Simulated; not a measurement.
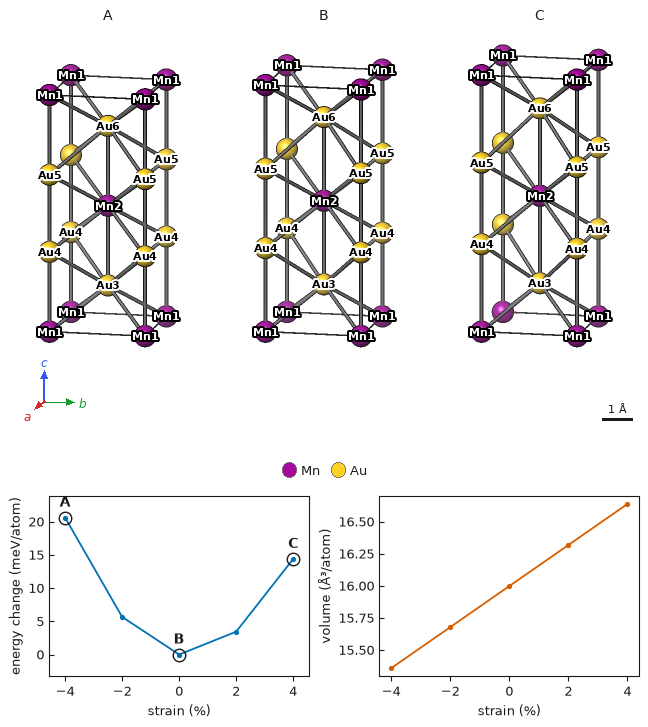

Members of a series of calculations on crystalline MnAu₂ (set up in I4/mmm), marked on the first curve. A ball-and-stick model of the cell of the calculation, seen slightly off an axis.

These are results of DFT PBEsol, scalar-relativistic, plane waves, PAW, not measurements. (plane-wave cutoff 420 eV; k-point mesh 10 × 10 × 4; occupations gaussian; smearing width 0.1 eV; collinear spin)

**Which kind of strain is it, and how does the structure respond?**

Strain along c alone, the other axes held, atoms relaxed. A (strain −4.0 %): energy change 20.6 meV/atom, volume 15.36 Å³ per atom. B (strain 0.0 %): energy change 0.0 meV/atom, volume 16.00 Å³ per atom. C (strain 4.0 %): energy change 14.4 meV/atom, volume 16.64 Å³ per atom. The rest compares A with C. The drawn cell changes as follows: a = b unchanged at 3.341 Å, c 8.256 → 8.944 Å (+8.3 %); the volume changes by +8.3 %. Some distances before and after: Au–Mn 2.783 → 3.049 Å, Au–Au 2.690 → 2.845 Å, Au–Au 2.766 → 2.868 Å.

Wall-clock times with 6 atoms in the input, where recorded: PBEsol single point, 24 s; PBEsol relaxation (4 runs), 64 to 71 s each. They ran on one thread (processor not recorded). Each time covers all that its run computed. The program was a development build.
